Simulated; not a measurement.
Mg

The calculation's input:

```
crystal:
  lattice:
    - [-1.7727644967, 1.7727644967, 1.7727644967]
    - [1.7727644967, -1.7727644967, 1.7727644967]
    - [1.7727644967, 1.7727644967, -1.7727644967]
  atoms:
    - { symbol: Mg, position: [0.0, 0.0, 0.0] }
basis:
  ecutwfc: 420
kpoints:
  mp_grid: { grid: [14, 14, 14] }
hamiltonian:
  xc: pbe
scf:
  occupations: { method: gaussian, width: 0.1 }
output:
  forces: true
  stress: true
  eigenvalues: true
  write_density: true
  write_potential: true
  elf: true
  volumetric_format: npy
relax:
  adjacent_minimum: "off"
  f_tol: 0.02
  max_steps: 70
  cell: { stress_tol: 0.1 }
```

Launched as:

```sh
dft run input.yaml --threads 2 --pin off --max-ram 5120MiB --backend cpu --events-out ev --progress --plain --runs-dir out
```

Below, planes, directions and counts refer to the conventional cell (a = 3.58 Å, b = 3.58 Å, c = 3.58 Å, α = 90.00°, β = 90.00°, γ = 90.00°).

The fields are those of the relaxed geometry.

Space group Im-3m; a cell that goes back to a database of computed crystals (as listed there, or changed since), not necessarily the ambient phase.

The calculation used an electronic-structure code, DFT PBE, scalar-relativistic, plane waves, PAW.

Question: What can the converged valence pseudo-density and electron localisation function tell about the bonding?

Answer: Mg–Mg (3.10 Å): the density is about 0.1 e/Å³ at the midpoint; the ELF reaches about 0.55 near the midpoint.

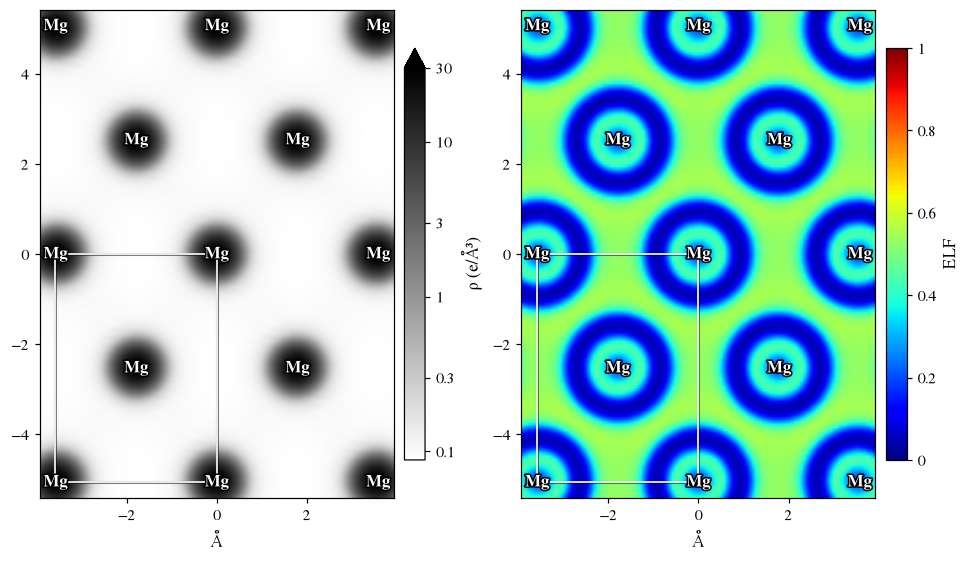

Computed valence pseudo-density and electron localisation function on the (101̄) plane of the conventional cell, in this order. 

In a PAW calculation such maps are meaningful between the atoms, not at the nuclei.

The PBE cell relaxation behind this took 3.7 s of wall time on 2 threads of Arm Neoverse V1, with a peak memory of 0.28 GiB. The host was shared, so the time is rough. The program was a development build.
